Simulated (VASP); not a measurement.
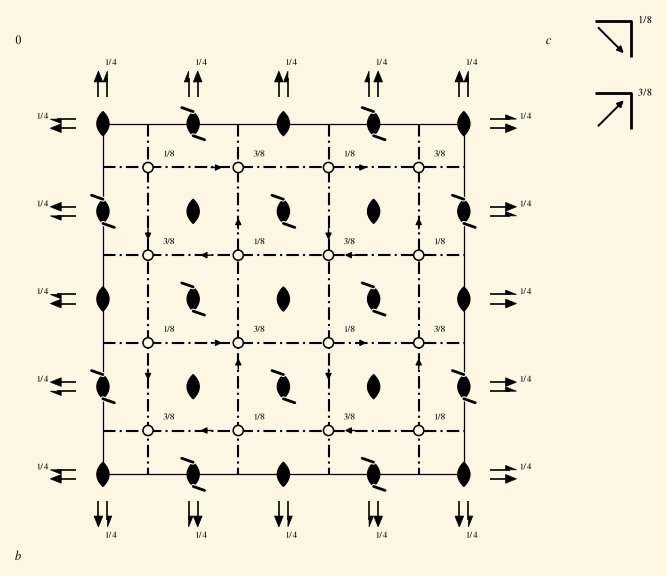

Symmetry elements of a space group, projected down a, computed from the operations of a computed or model structure of composition TiSi2.

Graphical symbols as in the International Tables (origin upper left, heights as fractions; handed screw axes are marked by their printed symbols).

**Which space group is it?**

Fddd (No. 70, origin choice 1); face-centred orthorhombic, point group mmm, 32 general positions a cell.

**List the elements shown.**

2₁ axes along a at (0, 1/4), (0, 3/4), (1/4, 0), (1/4, 1/2), (1/2, 1/4), (1/2, 3/4), (3/4, 0), (3/4, 1/2); 2 axes along a at (0, 0), (0, 1/2), (1/4, 1/4), (1/4, 3/4), (1/2, 0), (1/2, 1/2), (3/4, 1/4), (3/4, 3/4); inversion centres at (1/8, 1/8; a height 1/8), (1/8, 3/8; a height 3/8), (1/8, 5/8; a height 1/8), (1/8, 7/8; a height 3/8), (3/8, 1/8; a height 3/8), (3/8, 3/8; a height 1/8), (3/8, 5/8; a height 3/8), (3/8, 7/8; a height 1/8), (5/8, 1/8; a height 1/8), (5/8, 3/8; a height 3/8), (5/8, 5/8; a height 1/8), (5/8, 7/8; a height 3/8), (7/8, 1/8; a height 3/8), (7/8, 3/8; a height 1/8), (7/8, 5/8; a height 3/8), (7/8, 7/8; a height 1/8); d glide planes normal to b, at y = 1/8, 3/8, 5/8, 7/8; d glide planes normal to c, at z = 1/8, 3/8, 5/8, 7/8; a d glide plane normal to a at height 1/8; a d glide plane normal to a at height 3/8; 2 axes along b at heights 0, 1/4; 2 axes along c at heights 0, 1/4; 2₁ axes along b at heights 0, 1/4; 2₁ axes along c at heights 0, 1/4. Heights repeat every half period; positions are (b, c) fractions, modulo 1.

**Write the general positions (in any order).**

For each centring vector (0, 0, 0), (1/2, 0, 1/2), (1/2, 1/2, 0), (0, 1/2, 1/2):
x, y, z
−x, −y, z
x, −y, −z
−x, y, −z
−x+1/4, −y+1/4, −z+1/4
x+1/4, y+1/4, −z+1/4
−x+1/4, y+1/4, z+1/4
x+1/4, −y+1/4, z+1/4

Run time: the vdW-DF cell relaxation behind this (6 atoms in its input) took 16 min of wall time on one MPI rank of Intel Xeon Platinum 8375C (Ice Lake). Command: `mpirun -np 1 vasp_std > vasp.out`. The host was shared, so the time is rough.
